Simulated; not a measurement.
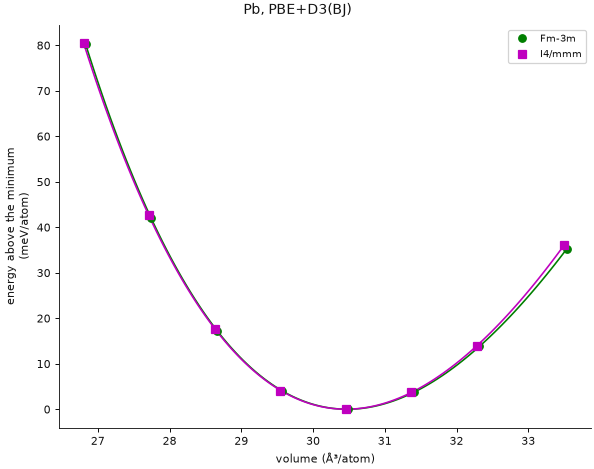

The plot gives the computed energy above the minimum against volume, with one curve for each structure, for Pb. Each energy curve has its own zero, so the curves don't rank the structures.

How it was computed, with an electronic-structure code: third-order Birch-Murnaghan fit to density functional energies at scaled volumes of the given relaxed cell, shape and atoms relaxed at each volume (as far as symmetry leaves them free); energies count from the fitted minimum; plane waves with PAW datasets, Γ-centred k mesh. Level: PBE with D3(BJ), no spin polarisation.

- wave cutoff: 420 eV
- occupations: Gaussian
- smearing width: 0.1 eV

Settings that differ: Fm-3m: k mesh 14×14×14; I4/mmm: k mesh 14×14×8.

Q: Order the curves by fitted bulk modulus, smallest first.

A: Fm-3m 45.0, I4/mmm 45.8 GPa.

Limits of the calculation: structure snapped to symmetry (I4/mmm).

The computed values:

Fm-3m:
| volume (Å³/atom) | energy above the minimum (meV/atom) |
| --- | --- |
| 26.830 | 80.2 |
| 27.745 | 42.0 |
| 28.660 | 17.3 |
| 29.574 | 4.0 |
| 30.489 | 0.0 |
| 31.404 | 3.7 |
| 32.318 | 13.8 |
| 33.538 | 35.2 |

I4/mmm:
| volume (Å³/atom) | energy above the minimum (meV/atom) |
| --- | --- |
| 26.801 | 80.5 |
| 27.715 | 42.6 |
| 28.628 | 17.7 |
| 29.542 | 4.1 |
| 30.456 | 0.0 |
| 31.370 | 3.7 |
| 32.283 | 14.0 |
| 33.501 | 36.0 |

Wall times, where recorded: PBE+D3(BJ) single point (7 runs), 1.7 to 2.5 s each; PBE+D3(BJ) fixed-volume relaxation (7 runs, 2 atoms), 44 to 97 s each; PBE+D3(BJ) cell relaxation (2 runs), 6.6 s to 6.7 min each. They ran on one thread of Arm Neoverse V1. The times give a sense of scale, and aren't a controlled comparison. The hosts were shared with other jobs. The program was a development build.
